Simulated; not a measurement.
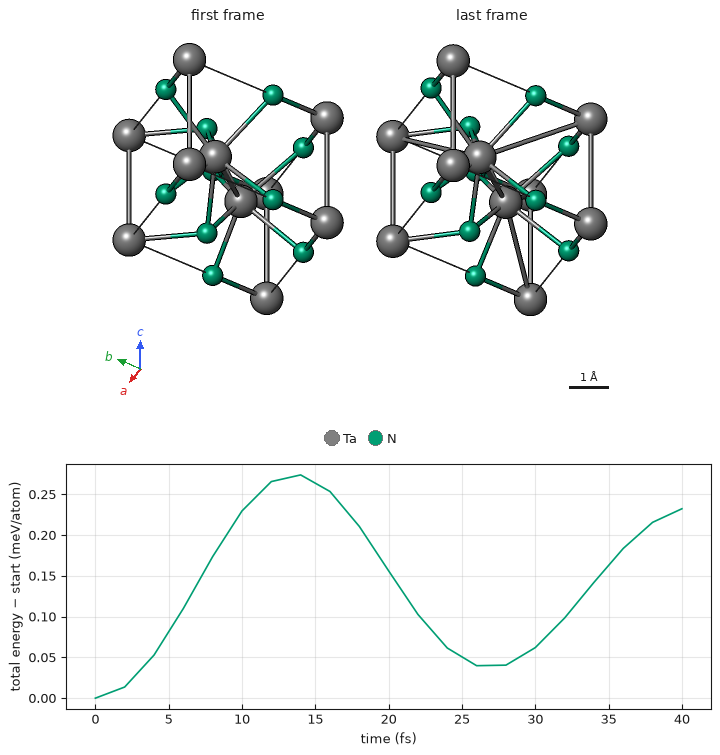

Molecular dynamics of a 6-atom cell of TaN (set up in P-62m), 40 fs long. A ball-and-stick model of the simulation cell, seen from a free direction. Bonds to atoms that aren't drawn are left out.

Computed with DFT, PAW plane waves, PBE. Run with plane-wave cutoff 420 eV; k-point mesh 3 × 3 × 5; Gaussian smearing 0.1 eV; constant energy (NVE); velocities drawn for 300 K; time step 2 fs.

How well is the energy conserved, and can the run be trusted?

Answer. The total energy stays between 0 and 0.27 meV per atom of its start. A straight-line fit has a slope that amounts to +0.053 meV per atom over 40 fs (0.3 % of the mean kinetic energy), and the ripple about it is 1.1 % of the kinetic energy's fluctuation. With a drift under 2 % and a ripple under 7 %, the integration is accurate. Over the second half the temperature averages 151 K (spread ±55 K). The first frame carries almost no forces, so kinetic energy first flows into potential energy: the temperature drops from 300 to 82 K within 14 fs, and without a thermostat its mean stays below the start. The potential energy still changes at the end, so equilibrium isn't shown. The potential energy in the second half lies on average 16.2 meV per atom above the first frame.

Limits of the set-up: the k-point mesh may be coarse for a cell with partly filled bands.

Time and hardware: the run behind this (6 atoms in its input) took 30 s of wall time on 2 threads of Arm Neoverse V2, with a peak memory of 0.35 GiB. Launch command: `dft run input.yaml --threads 2 --pin off --max-ram 2560MiB --backend cpu --events-out ev --progress --plain --runs-dir out`. The host was shared, and the program was a development build.
